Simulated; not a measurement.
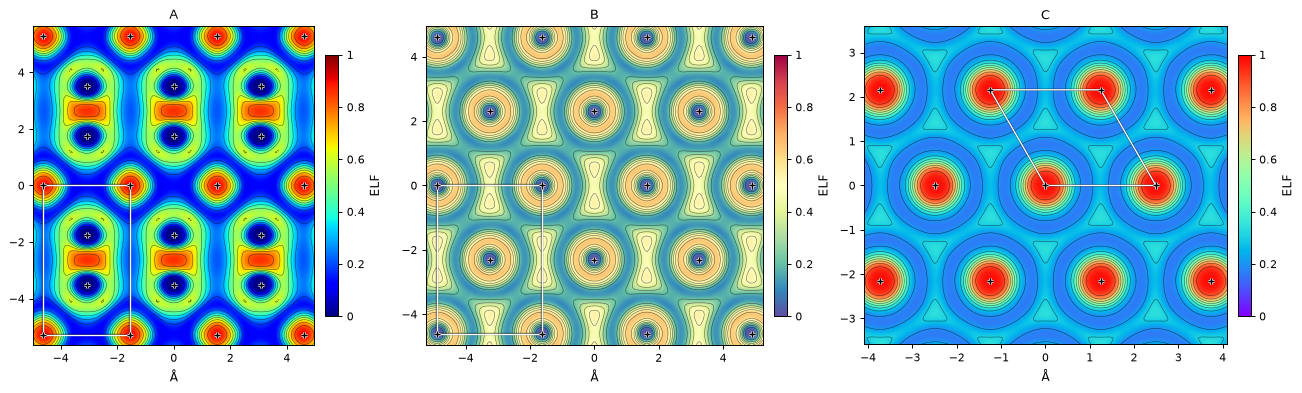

The ELF of 3 systems, each on a plane through atoms (crosses mark nuclei in the plane).

Computed with DFT PBE, scalar-relativistic, plane waves, PAW.

System 1: MnB2, the (110) plane of the conventional cell. Space group P6/mmm; changed on purpose from its base cell (volume × 1.10, shape and atoms relaxed); computed pressure about −19 GPa in this cell; spin-polarised.

System 2: Co, the (001) plane of the conventional cell. Space group P6₃/mmc; spin-polarised.

```xyz
2
Lattice="2.4923 0.0000 0.0000 -1.2461 2.1584 0.0000 0.0000 0.0000 4.0337" Properties=species:S:1:pos:R:3 pbc="T T T"
Co    0.0000    1.4389    1.0084
Co    1.2461    0.7195    3.0253
```

System 3: Ti, the (110) plane of the conventional cell. Space group Im-3m; computed without spin polarisation.

```
Ti
1.0
     3.25551    0.00000    0.00000
     0.00000    3.25551    0.00000
     0.00000    0.00000    3.25551
Ti
2
Direct
  0.00000 0.00000 0.00000
  0.50000 0.50000 0.50000
```

Q: Match each panel to its system.

A: Panel A is system 1, MnB2: the plane holds Mn and B. B–B (1.76 Å): the ELF peaks at about 0.85 between the atoms. Panel B is system 3, Ti: the plane holds Ti. Ti–Ti (2.82 Å): the ELF is about 0.15 at the midpoint; no localised pair shows between them. Panel C is system 2, Co: the plane holds Co. Co–Co (2.49 Å): the ELF is about 0.25 at the midpoint (no shared electron pair shows on this line).

Wall-clock times: PBE cell relaxation (2 runs), 6.7 to 53 s each on 2 threads; PBE fixed-volume relaxation (3 atoms), 60 s on one thread. They ran on Arm Neoverse V1 or Arm Neoverse V2. Launch command of the longest: `dft run input.yaml --threads 1 --pin off --max-ram 2560MiB --backend cpu --events-out ev --progress --plain --runs-dir out`. This isn't a like-for-like benchmark. The hosts were shared with other jobs. The program was a development build.
